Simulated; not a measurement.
System: WS₂, space group R3m (No. 160).

Input of the run:
```
crystal:
  lattice:
    - [1.5650166889, 0.9035628067, 6.0578742266]
    - [-1.5650166889, 0.9035628067, 6.0578742266]
    - [0.0, -1.8071256131, 6.0578742266]
  atoms:
    - { symbol: W, position: [0.0006584952, 0.0006584952, 0.0006584952] }
    - { symbol: S, position: [0.248175008, 0.248175008, 0.248175008] }
    - { symbol: S, position: [0.4198664967, 0.4198664967, 0.4198664967] }
basis:
  ecutwfc: 420
kpoints:
  mp_grid: { grid: [12, 12, 12] }
hamiltonian:
  xc: lda
scf:
  occupations: { method: fixed }
output:
  forces: true
  stress: true
  eigenvalues: true
  polarization: {}
elastic:
  mode: relaxed_ion
  stencil: two_point
```

Run as:
```bash
dft run input.yaml --threads 1 --pin off --max-ram 3072MiB --backend cpu --events-out ev --progress --plain --runs-dir out
```

Calculation: elastic stress-strain coefficients at zero temperature from small strains of the given cell, Voigt order xx yy zz yz xz xy, Cartesian axes of the cell vectors; plane waves with PAW datasets, Γ-centred k mesh. Level: LDA, no spin polarisation.

wave cutoff 420 eV; k mesh 12×12×12; occupations fixed; ions relaxed; strain amplitude 0.002.

Describe the result: the sound velocities against the direction of travel in the xy and xz planes, from the elastic constants and the density.

Along x the longitudinal wave runs at 5.73 km/s and the transverse ones at 3.58 and 1.56 km/s; along y the longitudinal wave runs at 5.73 km/s and the transverse ones at 3.58 and 1.56 km/s; along z the longitudinal wave runs at 2.34 km/s and the transverse ones at 1.57 and 1.57 km/s; along x + y they run at 5.73, 3.58 and 1.56 km/s (density 8.01 g/cm³). Over all directions E runs from 43 to 248 GPa, a ratio of 5.8, a strong anisotropy. E is 246 GPa along x, 246 GPa along y and 43 GPa along z, and 67 GPa along the body diagonal x + y + z. The Hill averages are K = 61 GPa and G = 46 GPa, Poisson's ratio 0.20; K/G = 1.32.

Stiffness matrix C (GPa), Voigt order:
|  | xx | yy | zz | yz | xz | xy |
| --- | --- | --- | --- | --- | --- | --- |
| xx | 263.2 | 58.1 | 14.6 | 4.5 | 0.0 | 0.0 |
| yy | 58.1 | 263.2 | 14.6 | −4.5 | 0.0 | 0.0 |
| zz | 14.6 | 14.6 | 44.0 | 0.0 | 0.0 | 0.0 |
| yz | 4.4 | −4.4 | 0.0 | 19.7 | 0.0 | 0.0 |
| xz | 0.0 | 0.0 | 0.0 | 0.0 | 19.7 | 4.4 |
| xy | 0.0 | 0.0 | 0.0 | 0.0 | 4.5 | 102.5 |

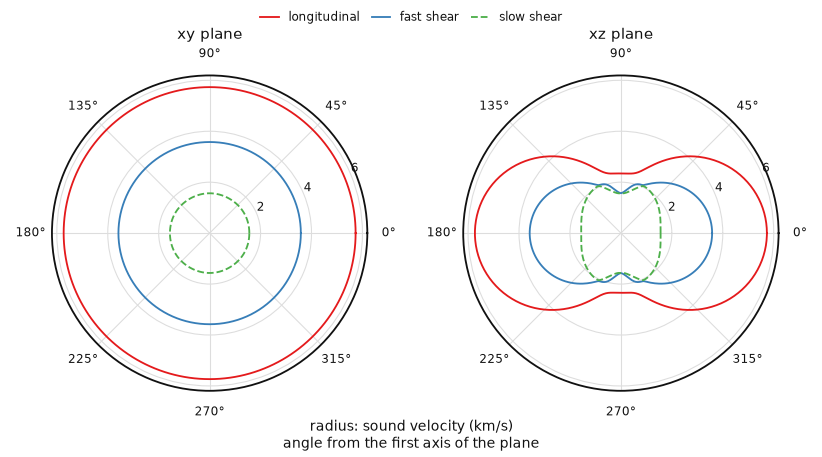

Run time: the LDA elastic-constant run behind this (3 atoms in its input) took 18 min (wall time) on one thread of Arm Neoverse V2, with a peak memory of 1.1 GiB. The host was shared, and the program was a development build.
